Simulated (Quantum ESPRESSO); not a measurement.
# SiO₂: 7 runs along one coordinate

System: SiO₂ (P6₂22, 9 atoms in the cell).
Method: Kohn-Sham DFT of a periodic cell, PBE, SSSP 1.3 efficiency PBE, no spin polarisation (Quantum ESPRESSO 7.5).

The 7 runs differ only in the geometry, by an even scaling of the cell at fixed fractional positions. The structure derives from a Materials Project entry.

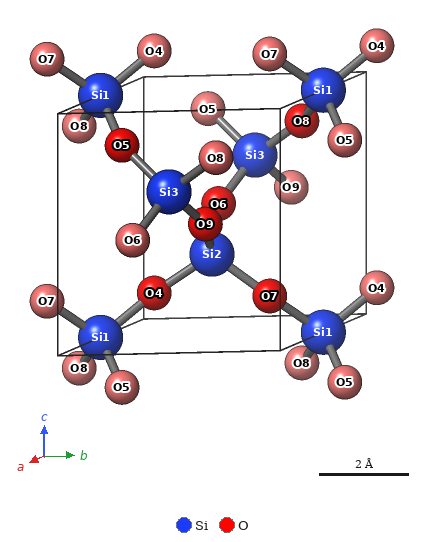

Figure 1. The structure of run 4 (ball-and-stick view of the cell of the calculation, seen slightly off an axis; neighbours outside the cell are drawn fainter; atoms are numbered from 1 in the order of the input).

**Input of run 4**
```
&CONTROL
  calculation = 'scf'
  prefix = 'pwscf'
  outdir = './tmp'
  pseudo_dir = './pseudo'
  tprnfor = .true.
  tstress = .true.
  disk_io = 'low'
/
&SYSTEM
  ibrav = 0
  celldm(1) = 8
  nat = 9
  ntyp = 2
  ecutwfc = 55
  ecutrho = 440
  nbnd = 33
  occupations = 'smearing'
  smearing = 'fd'
  degauss = 0.00367493
/
&ELECTRONS
  conv_thr = 1.8d-09
  electron_maxstep = 120
  mixing_beta = 0.5
/
ATOMIC_SPECIES
Si    28.0850 Si.pbe-n-rrkjus_psl.1.0.0.UPF
O     15.9990 O.pbe-n-kjpaw_psl.0.1.UPF
CELL_PARAMETERS alat
  1.1955089557957   0.0000000000000   0.0000000000000
 -0.5977544778860   1.0353411261609   0.0000000000000
  0.0000000000000   0.0000000000000   1.3087537822504
ATOMIC_POSITIONS crystal
Si     0.5000000000    0.0000000000    0.0000000000
Si     0.5000000000    0.5000000000    0.3333333333
Si     0.0000000000    0.5000000000    0.6666666667
O      0.4172565700    0.2086282850    0.1666666667
O      0.7913717150    0.2086282850    0.8333333333
O      0.2086282850    0.4172565700    0.5000000000
O      0.5827434300    0.7913717150    0.1666666667
O      0.2086282850    0.7913717150    0.8333333333
O      0.7913717150    0.5827434300    0.5000000000
K_POINTS automatic
6 6 5 0 0 0
```

**File pp_density.in of run 4**
```
&INPUTPP
  prefix = 'pwscf'
  outdir = './tmp'
  filplot = 'density.dat'
  plot_num = 0
/
&PLOT
  nfile = 1
  filepp(1) = 'density.dat'
  iflag = 3
  output_format = 6
  fileout = 'density.cube'
/
```

**File pp_potential.in of run 4**
```
&INPUTPP
  prefix = 'pwscf'
  outdir = './tmp'
  filplot = 'potential.dat'
  plot_num = 11
/
&PLOT
  nfile = 1
  filepp(1) = 'potential.dat'
  iflag = 3
  output_format = 6
  fileout = 'potential.cube'
/
```

Command:
```bash
OMP_NUM_THREADS=1 pw.x -in pw.in > pw.out
OMP_NUM_THREADS=1 pp.x -in pp_density.in > pp_density.out
OMP_NUM_THREADS=1 pp.x -in pp_potential.in > pp_potential.out
```

Lattice vectors (Å) and fractional positions of run 4:
```
   5.061089    0.000000    0.000000
  -2.530544    4.383031    0.000000
   0.000000    0.000000    5.540501
Si  0.500000  0.000000  0.000000
Si  0.500000  0.500000  0.333333
Si  0.000000  0.500000  0.666667
O   0.417257  0.208628  0.166667
O   0.791372  0.208628  0.833333
O   0.208628  0.417257  0.500000
O   0.582743  0.791372  0.166667
O   0.208628  0.791372  0.833333
O   0.791372  0.582743  0.500000
```

Run 6 has the same physical settings and fractional positions; its lattice vectors (Å) are:
```
   5.127690    0.000000    0.000000
  -2.563845    4.440710    0.000000
   0.000000    0.000000    5.613411
```

**Results, with one run withheld**

```csv
run,volume per atom (Å³),"free energy per atom, from the lowest run given (meV)",pressure (GPa),gap on the mesh (eV)
1,12.837,68.31,19.13,6.04
2,13.110,39.72,14.09,5.94
3,13.383,19.30,9.53,5.83
4,13.656,6.30,5.40,5.72
5,13.929,0.00,1.66,5.59
6,14.202,?,?,?
7,14.475,5.07,−4.79,5.32
```

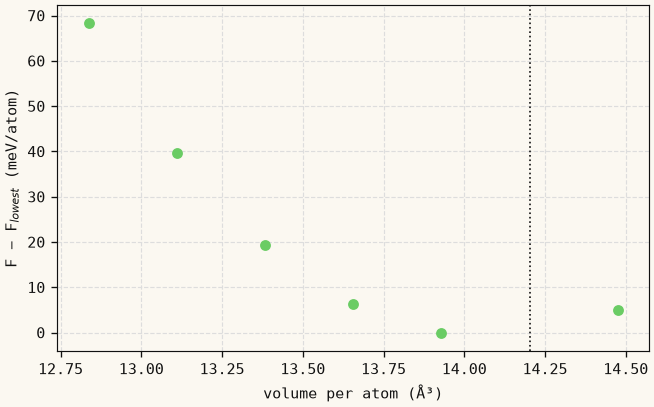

Figure 2. Free energy per atom of the runs given; the dotted line marks run 6.

Fit the runs given and predict run 6.

A cubic polynomial in V^(−2/3) (the Birch–Murnaghan form), fitted to the 6 runs given, misses them by under 0.01 meV per atom. With x = V^(−2/3) − 0.17597 Å⁻², it reads F = 10.651 + 5191 x + 5.8681e+05 x² + 86888 x³ (meV per atom). At run 6 it gives −0.22 meV per atom, and the run itself gives −0.21. The slope of the fit gives a pressure −dF/dV of −1.54 GPa there, and the run prints −1.72 GPa. The two needn't agree exactly: the fit is approximate, and the printed stress is taken on a finite basis. The fit has its minimum at 14.075 Å³ per atom, where V d²F/dV² gives 174 GPa. Cell shape and fractional positions are held, so this is the stiffness under even scaling; the relaxed bulk modulus wasn't computed. The gap on the mesh goes, without turning, from 6.04 eV in run 1 to 5.32 eV in run 7; run 6 has 5.46 eV. These are gaps of this functional on this mesh, which can miss the band edges; they aren't the measured gap.

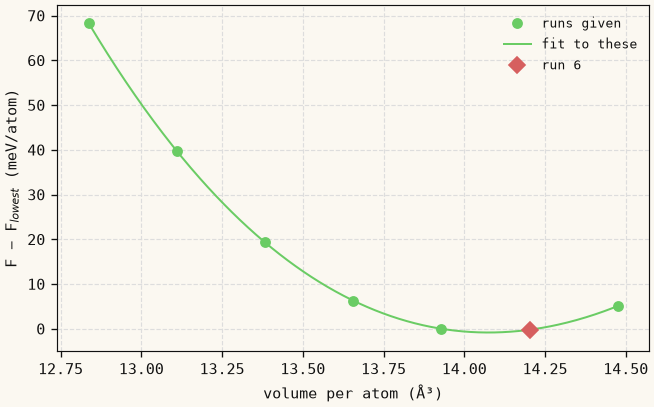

Figure 3. The fit and the withheld run.

**Some lines of the output (run 6)**
```
[...]
     total energy              =    -284.47237258 Ry
     total energy              =    -285.20126952 Ry
     total energy              =    -285.22271479 Ry
     total energy              =    -285.22716207 Ry
     total energy              =    -285.22813385 Ry
     total energy              =    -285.22850233 Ry
     total energy              =    -285.22849996 Ry
     total energy              =    -285.22850291 Ry
     total energy              =    -285.22850290 Ry
     the Fermi energy is     4.4101 ev
!    total energy              =    -285.22850291 Ry
     The total energy is F=E-TS. E is the sum of the following terms:
     Computing stress (Cartesian axis) and pressure
          total   stress  (Ry/bohr**3)                   (kbar)     P=      -17.24
```

Timing: 7 timed runs behind this (PBE single point; inputs of 9 atoms) took 97 s to 2.1 min of wall time each (median 2 min), on one thread of Arm Neoverse V1. The hosts were shared, so the times are rough.
